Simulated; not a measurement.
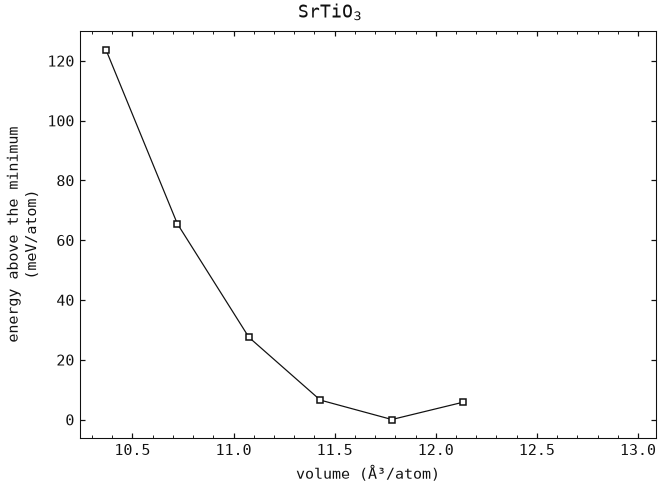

The picture above shows the energy above the minimum against volume for SrTiO₃, space group Pm-3m (No. 221).

The given structure:
```
Sr Ti O
1.0
     3.89112    0.00000    0.00000
     0.00000    3.89112    0.00000
     0.00000    0.00000    3.89112
Sr Ti O
1 1 3
Direct
  0.50000 0.50000 0.50000
  0.00000 0.00000 0.00000
  0.50000 0.00000 0.00000
  0.00000 0.50000 0.00000
  0.00000 0.00000 0.50000
```

Computed with an electronic-structure code: third-order Birch-Murnaghan fit to density functional energies at scaled volumes of the given relaxed cell, shape and atoms relaxed at each volume (as far as symmetry leaves them free); energies count from the fitted minimum; plane waves with PAW datasets, Γ-centred k mesh. Level: PBEsol, no spin polarisation.

| setting | value |
| --- | --- |
| wave cutoff | 420 eV |
| k mesh | 8×8×8 |
| occupations | Gaussian |
| smearing width | 0.02 eV |

The points at volume 12.490 Å³/atom and 12.961 Å³/atom are left out of the plot. What values does the calculation give there?

```json
{"volume (Å³/atom)": "12.490", "energy above the minimum (meV/atom)": "22.2"}
{"volume (Å³/atom)": "12.961", "energy above the minimum (meV/atom)": "57.6"}
```

Wall-clock times with 5 atoms in the input, where recorded: PBEsol single point (7 runs), 1.7 to 3.5 s each; PBEsol cell relaxation, 13 s. They ran on 2 threads of various Arm Neoverse and Intel Xeon processors. The times give a sense of scale, and aren't a controlled comparison. The hosts were shared with other jobs. The program was a development build.
